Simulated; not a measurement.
System: Sr2HN.

Input file:

```
crystal:
  lattice:
    - [1.8825925487, 1.0869153148, 6.528830959]
    - [-1.8825925487, 1.0869153148, 6.528830959]
    - [0.0, -2.1738306296, 6.528830959]
  atoms:
    - { symbol: Sr, position: [0.7561079337, 0.7561079337, 0.7561079337] }
    - { symbol: Sr, position: [0.2438920663, 0.2438920663, 0.2438920663] }
    - { symbol: H, position: [0.0, 0.0, 0.0] }
    - { symbol: "N", position: [0.5, 0.5, 0.5] }
basis:
  ecutwfc: 520.0
kpoints:
  mp_grid: { grid: [9, 9, 9] }
hamiltonian:
  xc: pbe
scf:
  occupations: { method: gaussian, width: 0.05 }
output:
  forces: true
  stress: true
  eigenvalues: true
  write_density: true
  write_potential: true
  elf: true
  volumetric_format: npy
```

Run with:

```sh
dft run input.yaml --threads 1 --pin off --max-ram 2048MiB --backend cpu --events-out ev --progress --plain --runs-dir out
```

Below, planes, directions and counts refer to the conventional cell (a = 3.77 Å, b = 3.77 Å, c = 19.59 Å, α = 90.00°, β = 90.00°, γ = 120.00°).

Space group R-3m; a structure from a database of computed crystals, not necessarily the ambient phase; changed on purpose from its base cell (shift of Sr1 along [0 0 1], its symmetry partners moved alike: -0.104 A in the relaxed cell; c/a of the conventional cell at fixed volume 5.2020); not relaxed (largest force 1.5 eV/Å); computed pressure about −2 GPa in this cell.

All numbers below come from DFT PBE, scalar-relativistic, plane waves, PAW.

What can the converged valence pseudo-density and electron localisation function tell about the bonding?

Answer. Sr–N (2.65 Å): ρ at the midpoint is about 0.23 e/Å³; the ELF is about 0.10 at the midpoint (an ionic contact with no shared pair).
Sr–H (2.79 Å): ρ at the midpoint is about 0.12 e/Å³; the ELF climbs to about 1 towards the hydrogen.

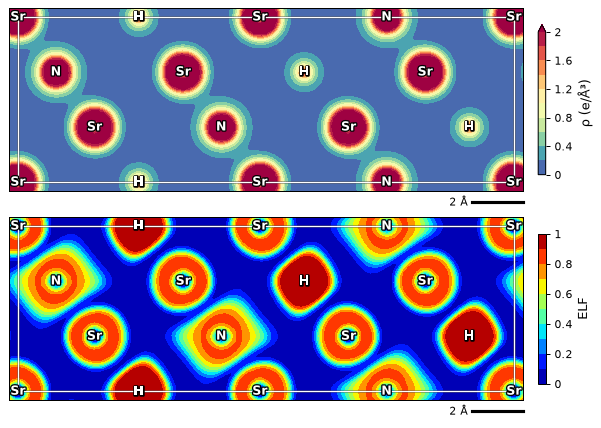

Computed valence pseudo-density and electron localisation function on the (110) plane of the conventional cell, in this order. 

Cost: the PBE single point behind this (4 atoms in its input) took 10 s (wall time) on one thread of Intel Xeon Platinum 8259CL (Skylake/Cascade Lake), with a peak memory of 0.47 GiB. The host was shared, so the time is rough. The program was a development build.
